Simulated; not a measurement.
Take the following structure.

```xyz
6
Lattice="3.1414 0.0000 0.0000 -1.5707 2.7206 0.0000 0.0000 0.0000 12.5788" Properties=species:S:1:pos:R:3 pbc="T T T"
Mo    0.0000    1.8137    3.1447
Mo    1.5707    0.9069    9.4341
S     0.0000    1.8137    7.8750
S     1.5707    0.9069    1.5856
S     0.0000    1.8137   10.9932
S     1.5707    0.9069    4.7038
```

> Say what kind of structure these coordinates give.

Its composition is MoS₂. It belongs to space group P6_3/mmc (No. 194) and has a primitive hexagonal lattice. The prototype is 2H molybdenite (MoS₂) type. Counting shared atoms by their share gives 2 Mo, 4 S, or 6 atoms. The polyhedra are MoS6 trigonal prisms; they share edges. Each Mo has six S in a trigonal prismatic arrangement at 2.39 Å. S is surrounded by three Mo in a trigonal pyramidal arrangement at 2.39 Å. Not all metal-metal contacts are counted. The bonds build MoS2 layers parallel to (001).

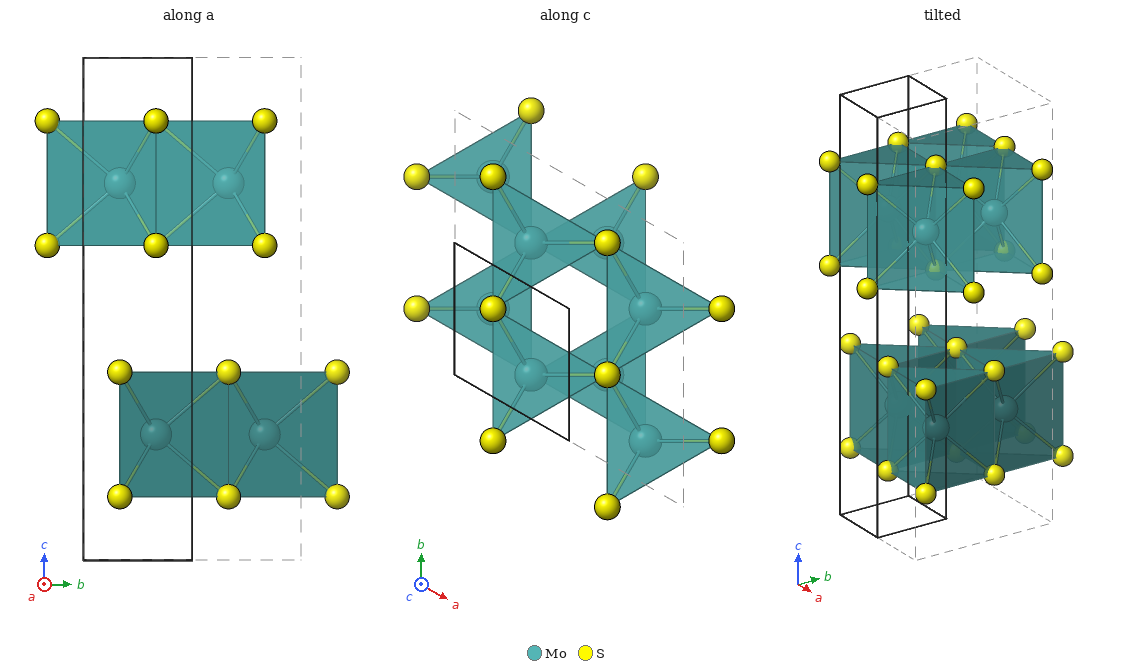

Polyhedral drawing of the structure, looking along the a axis, along the c axis and slightly off an axis. One conventional unit cell is drawn solid; the view covers 2×2×1 cells. Some atoms of the next cells are drawn as well. Colours: molybdenum teal, sulfur yellow.

The initial geometry was a structure as deposited in the Crystallography Open Database. It is drawn as it came out of a relaxation with DFT PBEsol, scalar-relativistic, plane waves, PAW.

A run of the PBEsol cell relaxation behind this (6 atoms in its input) needed 19 s of wall time on one thread of AMD EPYC 9R45 (Zen 5), with a peak memory of 0.53 GiB. Launch command: `dft run input.yaml --threads 1 --pin off --max-ram 2560MiB --backend cpu --events-out ev --progress --plain --runs-dir out`. The host was shared, and the program was a development build.
